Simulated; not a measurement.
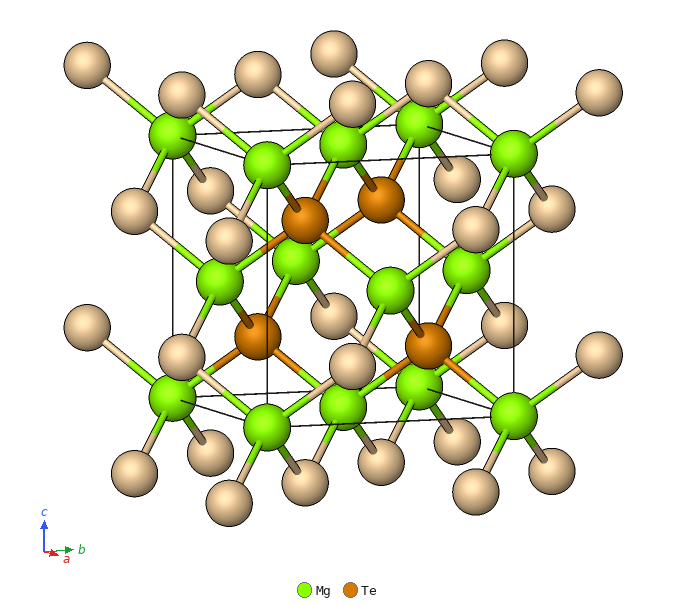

View slightly off an axis, drawn as a ball-and-stick model. The outline marks the conventional unit cell. Every bond is drawn to its end, so some atoms lie outside the box, in fainter colours.

MgTe, zinc blende (sphalerite type), space group F-43m (No. 216), a = 6.466 Å, b = 6.466 Å, c = 6.466 Å, α = 90.00°, β = 90.00°, γ = 90.00°. Its origin is a structure listed in the Materials Project. Earlier steps of the study may have refined or changed the cell and positions. It went into a calculation with the program.

This one geometry was computed with an electronic-structure code (DFT, plane waves, PAW) at six levels of theory: PBE0, Hartree-Fock, r2SCAN, dielectric-dependent PBE0 (fraction 1/eps_inf of PBE), PBE and LC-wPBE. It was relaxed beforehand with r2SCAN.

Question: Which level gives the highest pressure at this volume, and what does that say about its equilibrium volume?

Answer: Highest: Hartree-Fock (2.1 GPa), which points to the largest equilibrium volume. Lowest, with the smallest volume: LC-wPBE (-1.1 GPa). Levels within 0.5 GPa of each other can't be told apart.

Question: How does the band gap change with the level of theory?

Answer: PBE: a gap of 2.42 eV, direct; r2SCAN: a gap of 3.10 eV, direct; dielectric-dependent PBE0 (fraction 1/eps_inf of PBE): a gap of 3.48 eV, direct; PBE0: a gap of 3.90 eV, direct; LC-wPBE: a gap of 7.76 eV, direct; Hartree-Fock: a gap of 8.77 eV, indirect.

Question: Collect the results in a table.

Answer:
| level | cutoff (eV) | k-mesh of the run's cell | gap (eV) | pressure (GPa) |
| --- | --- | --- | --- | --- |
| PBE0 | 420 | 6×6×6 | 3.90 | -0.1 |
| Hartree-Fock | 420 | 6×6×6 | 8.77 | 2.1 |
| r2SCAN | 500 | 8×8×8 | 3.10 | 0.0 |
| dielectric-dependent PBE0 (fraction 1/eps_inf of PBE) | 420 | 6×6×6 | 3.48 | 0.1 |
| PBE | 420 | 8×8×8 | 2.42 | 0.7 |
| LC-wPBE | 420 | 6×6×6 | 7.76 | -1.1 |

Gaps are taken on the k-mesh or band path of each run.

Cost: 6 timed runs behind this (inputs of 2 atoms) took 3.2 to 59 s of wall time each (median 42 s), on 2 threads of Arm Neoverse V2. Of these: PBE band structure, 3.2 s; r2SCAN single point, 4.3 s; LC-wPBE single point, 33 s; PBE0 single point, 50 s. Launch command: `dft run input.yaml --threads 2 --pin off --max-ram 2211MiB --backend cpu --events-out ev --progress --plain --runs-dir out`. This isn't a like-for-like benchmark. The hosts were shared, so the times are rough. The program was a development build.
